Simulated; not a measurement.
Start from this file.

```
CELL_PARAMETERS angstrom
4.51070 0.00000 0.00000
0.00000 7.64480 0.00000
0.00000 0.00000 4.51670
ATOMIC_POSITIONS crystal
Ga 0.50000 0.34750 0.07850
Ga 0.50000 0.84750 0.42150
Ga 0.50000 0.65250 0.92150
Ga 0.50000 0.15250 0.57850
Ga 0.00000 0.84750 0.07850
Ga 0.00000 0.34750 0.42150
Ga 0.00000 0.15250 0.92150
Ga 0.00000 0.65250 0.57850
```

Q: Before looking at a picture, describe the arrangement of atoms.

A: The element is gallium. The atoms follow space group Cmce (No. 64); the Bravais lattice is base-centred orthorhombic. The cell holds eight atoms. With all contacts inside bonding distance counted, the coordination numbers are Ga 7.

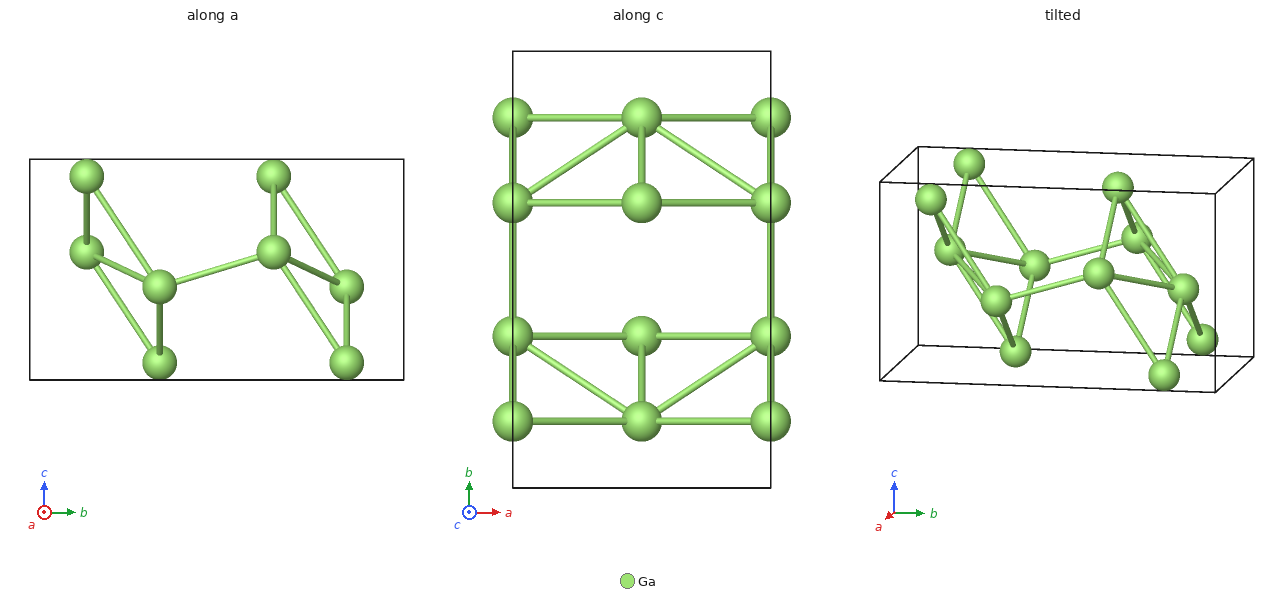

Ball-and-stick drawing of the structure, looking along the a axis, along the c axis and slightly off an axis. The conventional unit cell is drawn as a box. Colours: gallium green.

Provenance: a structure as deposited in the Crystallography Open Database. Earlier steps of the study may have refined or changed the cell and positions. It was the input of a calculation with the program.

Timing: the PBE single point behind this (4 atoms in its input) needed 9.4 s of wall time on one thread (processor not recorded). The command was `dft run input.yaml --threads 1 --pin off --max-ram 1331MiB --backend cpu --events-out ev --progress --plain --runs-dir out`. The program was a development build.
